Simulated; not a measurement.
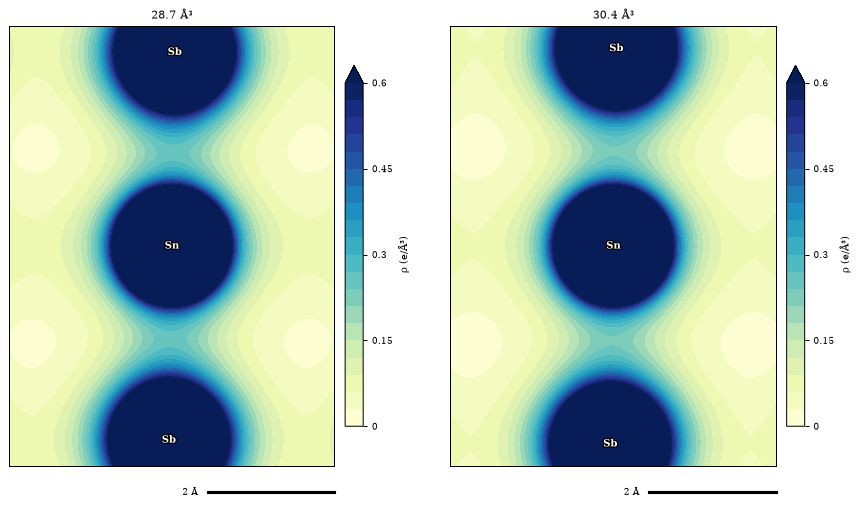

SnSb. The valence charge density (pseudo) of cells scaled evenly to different volumes (given per atom above each panel), on the (011̄) plane of each (indices in the axes of the cell below), at one length scale and on one colour scale.

Level of theory: Kohn-Sham DFT of a periodic cell, PBE0, built-in PAW.

The largest cell:

```xyz
2
Lattice="2.1956 1.2677 3.6438 -2.1956 1.2677 3.6438 0.0000 -2.5353 3.6438" Properties=species:S:1:pos:R:3 pbc="T T T"
Sb    0.0000    0.0000    5.4658
Sn    0.0000    0.0000    0.0000
```

| volume (Å³/atom) | Sn–Sb contact in the plane (Å) | ρ at its midpoint (e/Å³) | pressure (GPa) | 
| --- | --- | --- | --- |
| 28.70 | 3.062 | 0.260 | −1.1 | 
| 29.85 | 3.102 | ? | ? | 
| 30.43 | 3.122 | 0.238 | −4.0 | 

Question: What values belong in the row with question marks?

Answer: Over the known rows ln ρ falls by 1.47 per Å of Sn–Sb distance (the line through the two), which gives 0.245 e/Å³ at 3.102 Å; the calculation gives 0.245 e/Å³. For the pressure, a straight line in volume between the neighbouring rows gives −3.0 GPa; the calculation gives −3.2.

Run times: 3 timed runs behind this (PBE0 single point; inputs of 2 atoms) took 15 to 17 s of wall time each, on 2 threads of AMD EPYC 7B13 (Zen 3). Launch command: `dft run input.yaml --threads 2 --pin off --max-ram 5632MiB --backend cpu --events-out ev --progress --plain --runs-dir out`. The hosts were shared, and the program was a development build.
